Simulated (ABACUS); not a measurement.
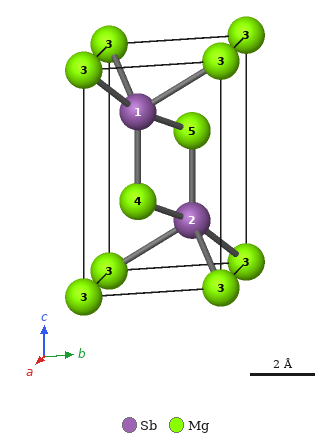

*The structure as given in the input (ball-and-stick view of the cell of the calculation, seen slightly off an axis; atoms are numbered from 1 in the order of the input). An atom can appear more than once, as a periodic image.*

Near neighbours in the periodic cell (some may lie outside the picture): Sb has 7 Mg at 2.82 to 3.15 Å; Mg has 6 Sb at 3.15 Å; Mg has 4 Sb at 2.82 to 2.86 Å.

**Electronic-structure run of Mg$_{3}$Sb$_{2}$ (part 1 of 2)**

The run: band-structure run of Mg$_{3}$Sb$_{2}$ (P-3m1, 5 atoms in the cell). Method and program: Kohn-Sham DFT of a periodic cell, PBEsol, PseudoDojo NC SR 0.4 PBEsol stringent, no spin polarisation (ABACUS 3.10.1).

The structure derives from an entry of the Crystallography Open Database. It belongs to a series of runs on one base structure; here: bands on the converged density.

Log:
```
ABACUS v3.10.1

               Atomic-orbital Based Ab-initio Computation at UStc

 ------------------------------------------------------------------------------------

 READING GENERAL INFORMATION
                           global_out_dir = OUT.Mg3Sb2/
                           global_in_card = INPUT
                               pseudo_dir = ./
                              orbital_dir =
                                    DSIZE = 4
                                    GSIZE = 1

 READING UNITCELL INFORMATION
                                    ntype = 2
                  lattice constant (Bohr) = 1.88973
              lattice constant (Angstrom) = 1

 READING ATOM TYPE 1
                               atom label = Sb
                      L=0, number of zeta = 1
                      L=1, number of zeta = 1
                      L=2, number of zeta = 1
             number of atom for this type = 2

 READING ATOM TYPE 2
                               atom label = Mg
                      L=0, number of zeta = 1
                      L=1, number of zeta = 1
                      L=2, number of zeta = 1
             number of atom for this type = 3

                        TOTAL ATOM NUMBER = 5
DIRECT COORDINATES
    atom                   x                   y                   z     mag                  vx                  vy                  vz
taud_Sb1            0.6666666667        0.3333333333        0.7650000000  0.0000        0.0000000000        0.0000000000        0.0000000000
taud_Sb2            0.3333333333        0.6666666667        0.2350000000  0.0000        0.0000000000        0.0000000000        0.0000000000
taud_Mg1            0.0000000000        0.0000000000        0.0000000000  0.0000        0.0000000000        0.0000000000        0.0000000000
taud_Mg2            0.6666666667        0.3333333333        0.3700000000  0.0000        0.0000000000        0.0000000000        0.0000000000
taud_Mg3            0.3333333333        0.6666666667        0.6300000000  0.0000        0.0000000000        0.0000000000        0.0000000000

                          Volume (Bohr^3) = 888.824
                             Volume (A^3) = 131.71

 Lattice vectors: (Cartesian coordinate: in unit of a_0)
               +4.582                  +0                  +0
               -2.291            +3.96813                  +0
                   +0                  +0              +7.244
 Reciprocal vectors: (Cartesian coordinate: in unit of 2 pi/a_0)
            +0.218245           +0.126004                  -0
                   -0           +0.252008                  -0
                   +0                  -0           +0.138045
 The esolver type has been set to : ksdft_pw

                PAO radial cut off (Bohr) = 7

 Read in pseudopotential file is Sb.upf
                     pseudopotential type = NC
          exchange-correlation functional = PBESOL
                 nonlocal core correction = 1
                        valence electrons = 23
                                     lmax = 2
                           number of zeta = 5
                     number of projectors = 6
                           L of projector = 0
                           L of projector = 0
                           L of projector = 1
                           L of projector = 1
                           L of projector = 2
                           L of projector = 2
                PAO radial cut off (Bohr) = 7

 Read in pseudopotential file is Mg.upf
                     pseudopotential type = NC
          exchange-correlation functional = PBESOL
                 nonlocal core correction = 0
                        valence electrons = 10
                                     lmax = 1
                           number of zeta = 3
                     number of projectors = 4
                           L of projector = 0
                           L of projector = 0
                           L of projector = 1
                           L of projector = 1
     initial pseudo atomic orbital number = 41

 SETUP THE ELECTRONS NUMBER
            electron number of element Sb = 23
      total electron number of element Sb = 46
            electron number of element Mg = 10
      total electron number of element Mg = 30
            AUTOSET number of electrons:  = 76
                           occupied bands = 38
                                   NBANDS = 52
                                   NLOCAL = 45

%%%%%%%%%%%%%%%%%%%%%%%%%%%%%%%%%%%%%%%%%%%%%%%%%%%%%%%%%%%%%%%%%%%%%%%%%%%%%%%%%%%%%%%%%%%%%%%%%%%%%%%%%%
 Warning: the number of valence electrons in pseudopotential > 5 for Sb: [Kr] 4d10 5s2 5p3
 Warning: the number of valence electrons in pseudopotential > 2 for Mg: [Ne] 3s2
 Pseudopotentials with additional electrons can yield (more) accurate outcomes, but may be less efficient.
 If you're confident that your chosen pseudopotential is appropriate, you can safely ignore this warning.
%%%%%%%%%%%%%%%%%%%%%%%%%%%%%%%%%%%%%%%%%%%%%%%%%%%%%%%%%%%%%%%%%%%%%%%%%%%%%%%%%%%%%%%%%%%%%%%%%%%%%%%%%%

 SETUP THE PLANE WAVE BASIS
 energy cutoff for charge/potential (unit:Ry) = 400
            fft grid for charge/potential = [ 60, 60, 90 ]
                        fft grid division = [ 1, 1, 1 ]
        big fft grid for charge/potential = [ 60, 60, 90 ]
                                     nbxx = 324000
                                     nrxx = 324000

 SETUP PLANE WAVES FOR CHARGE/POTENTIAL
                    number of plane waves = 120099
                         number of sticks = 2065

 PARALLEL PW FOR CHARGE/POTENTIAL
     PROC   COLUMNS(POT)             PW
        1           2065         120099
 --------------- sum -------------------
        1           2065         120099
                            number of |g| = 5100
                                  max |g| = 36.1806
                                  min |g| = 0

----------- Double Check Mixing Parameters Begin ------------
mixing_type: broyden
mixing_beta: 0.7
mixing_gg0: 1
mixing_gg0_min: 0.1
mixing_ndim: 8
----------- Double Check Mixing Parameters End ------------

 SETUP K-POINTS
                                    nspin = 1
                                   nkstot = 57
K-POINTS DIRECT COORDINATES
 KPOINTS    DIRECT_X    DIRECT_Y    DIRECT_Z  WEIGHT
       1  0.00000000  0.00000000  0.00000000  1.0000
       2  0.08333333  0.00000000  0.00000000  1.0000
       3  0.16666667  0.00000000  0.00000000  1.0000
       4  0.25000000  0.00000000  0.00000000  1.0000
       5  0.33333333  0.00000000  0.00000000  1.0000
       6  0.41666667  0.00000000  0.00000000  1.0000
       7  0.50000000  0.00000000  0.00000000  1.0000
       8  0.47222222  0.05555555  0.00000000  1.0000
       9  0.44444444  0.11111111  0.00000000  1.0000
      10  0.41666666  0.16666666  0.00000000  1.0000
      11  0.38888889  0.22222222  0.00000000  1.0000
      12  0.36111111  0.27777778  0.00000000  1.0000
      13  0.33333333  0.33333333  0.00000000  1.0000
      14  0.27777778  0.27777778  0.00000000  1.0000
      15  0.22222222  0.22222222  0.00000000  1.0000
      16  0.16666666  0.16666666  0.00000000  1.0000
      17  0.11111111  0.11111111  0.00000000  1.0000
      18  0.05555555  0.05555555  0.00000000  1.0000
      19  0.00000000  0.00000000  0.00000000  1.0000
      20  0.00000000  0.00000000  0.08333333  1.0000
      21  0.00000000  0.00000000  0.16666667  1.0000
      22  0.00000000  0.00000000  0.25000000  1.0000
      23  0.00000000  0.00000000  0.33333333  1.0000
      24  0.00000000  0.00000000  0.41666667  1.0000
      25  0.00000000  0.00000000  0.50000000  1.0000
      26  0.08333333  0.00000000  0.50000000  1.0000
      27  0.16666667  0.00000000  0.50000000  1.0000
      28  0.25000000  0.00000000  0.50000000  1.0000
      29  0.33333333  0.00000000  0.50000000  1.0000
      30  0.41666667  0.00000000  0.50000000  1.0000
[... 27 further k points ...]

           k-point number in this process = 15
       minimum distributed K point number = 14

[... K-POINTS CARTESIAN COORDINATES: 15 rows ...]

[... K-POINTS DIRECT COORDINATES: 15 rows ...]

 SETUP PLANE WAVES FOR WAVE FUNCTIONS
     energy cutoff for wavefunc (unit:Ry) = 100
              fft grid for wave functions = [ 60, 60, 90 ]
                    number of plane waves = 17235
                         number of sticks = 571

 PARALLEL PW FOR WAVE FUNCTIONS
     PROC   COLUMNS(POT)             PW
        1            571          17235
 --------------- sum -------------------
        1            571          17235

 SETUP NONLOCAL PSEUDOPOTENTIALS IN PLANE WAVE BASIS
 Sb non-local projectors:
 projector 1 L=0
 projector 2 L=0
 projector 3 L=1
 projector 4 L=1
 projector 5 L=2
 projector 6 L=2
 Mg non-local projectors:
 projector 1 L=0
 projector 2 L=0
 projector 3 L=1
 projector 4 L=1
      TOTAL NUMBER OF NONLOCAL PROJECTORS = 60

 Init Non-Local PseudoPotential table :
 Init Non-Local-Pseudopotential done.

                                     npwx = 15030

 Make real space PAO into reciprocal space.
       max mesh points in Pseudopotential = 701
     dq(describe PAO in reciprocal space) = 0.01
                                    max q = 1204

 number of pseudo atomic orbitals for Sb is 5
WARNING: norm of atomic wavefunction # 4 of atomic type Sb is 0.999934, renormalized
WARNING: norm of atomic wavefunction # 5 of atomic type Sb is 0.997069, renormalized

 number of pseudo atomic orbitals for Mg is 3
WARNING: norm of atomic wavefunction # 3 of atomic type Mg is 0.994389, renormalized

 -------------------------------------------
 NONSELF-CONSISTENT
 -------------------------------------------
                                 init_chg = file
 try to read charge from file
 Read in the charge density: OUT.Mg3Sb2//Mg3Sb2-CHARGE-DENSITY.restart

 PW ALGORITHM --------------- ION=   1  ELEC=   1--------------------------------

 k(1/57) Iter steps (avg)=14 threshold=1e-07

 k(2/57) Iter steps (avg)=13 threshold=1e-07
 k(3/57) Iter steps (avg)=12 threshold=1e-07
 k(4/57) Iter steps (avg)=12 threshold=1e-07
 k(5/57) Iter steps (avg)=13 threshold=1e-07
 k(6/57) Iter steps (avg)=14 threshold=1e-07
 k(7/57) Iter steps (avg)=16 threshold=1e-07
 k(8/57) Iter steps (avg)=15 threshold=1e-07
 k(9/57) Iter steps (avg)=14 threshold=1e-07
 k(10/57) Iter steps (avg)=12 threshold=1e-07
 k(11/57) Iter steps (avg)=11 threshold=1e-07
 k(12/57) Iter steps (avg)=12 threshold=1e-07
 k(13/57) Iter steps (avg)=14 threshold=1e-07
 k(14/57) Iter steps (avg)=13 threshold=1e-07
 k(15/57) Iter steps (avg)=14 threshold=1e-07
[... levels at 15 k points of this process ...]

 Density error is 0.00000000000
                          Error Threshold = 1.00000000000e-07
----------------------------------------------------------
     Energy           Rydberg                 eV
----------------------------------------------------------
 E_KohnSham     -1366.9182102738     -18597.8763596855
 E_KS(sigma->0) -1366.9181100484     -18597.8749960488
 E_Harris       -1366.9182102738     -18597.8763596855
 E_band         -218.9006126612      -2978.2956278839
 E_one_elec     -1051.2199003122     -14302.5804952386
 E_Hartree      501.3397190055       6821.0768121937
 E_xc           -184.5908393266      -2511.4872134437
 E_Ewald        -632.4469891896      -8604.8827359235
 E_entropy(-TS) -0.0002004508        -0.0027272733
 E_descf        0.0000000000         0.0000000000
 E_exx          0.0000000000         0.0000000000
 E_Fermi        0.5982212195         8.1392172498
----------------------------------------------------------

 charge density convergence is achieved
 final etot is -18597.876360 eV
 EFERMI = 8.1392172498 eV

 STATE ENERGY(eV) AND OCCUPATIONS    NSPIN == 1
 1/15 kpoint (Cartesian) = 0.0000 0.0000 0.0000 (15013 pws)
       1       -135.190      0.0350877
       2       -135.190      0.0350877
       3       -88.2109      0.0350877
       4       -88.2109      0.0350877
       5       -88.2044      0.0350877
       6       -88.2044      0.0350877
       7       -88.2044      0.0350877
       8       -88.2044      0.0350877
       9       -68.6701      0.0350877
      10       -67.8622      0.0350877
      11       -67.8610      0.0350877
      12       -35.6029      0.0350877
      13       -35.5972      0.0350877
      14       -35.5972      0.0350877
      15       -34.8262      0.0350877
      16       -34.8262      0.0350877
      17       -34.8226      0.0350877
      18       -34.8205      0.0350877
      19       -34.8205      0.0350877
      20       -34.8169      0.0350877
      21       -20.0855      0.0350877
      22       -20.0855      0.0350877
      23       -20.0851      0.0350877
      24       -20.0851      0.0350877
      25       -20.0812      0.0350877
      26       -20.0812      0.0350877
      27       -20.0660      0.0350877
      28       -20.0660      0.0350877
      29       -20.0639      0.0350877
      30       -20.0639      0.0350877
      31       -2.22393      0.0350877
      32       -1.01525      0.0350877
      33        3.17513      0.0350877
      34        6.98124      0.0350877
      35        6.98124      0.0350877
      36        7.69577      0.0350828
      37        7.69577      0.0350828
      38        8.00889      0.0326765
      39        9.11049    1.28472e-10
      40        9.31249    2.26062e-12
      41        11.1528    2.34258e-28
      42        11.1528    2.34258e-28
      43        12.0826    1.96596e-36
      44        12.1868    2.44298e-37
      45        12.1868    2.44298e-37
      46        13.1345    1.43570e-45
      47        13.1815    5.60008e-46
      48        13.1815    5.60008e-46
      49        13.5528    3.33962e-49
      50        13.5528    3.33961e-49
      51        13.8689    5.99032e-52
      52        14.6809    5.30303e-59
```

Time and hardware: the ABACUS run behind this (5 atoms in its input, one SCF iteration) took 56 s of wall time on 4 MPI ranks of Intel Xeon Platinum 8488C (Sapphire Rapids). Launch command: `OMP_NUM_THREADS=1 mpirun -np 4 abacus > log`. The host was shared, so the time is rough.
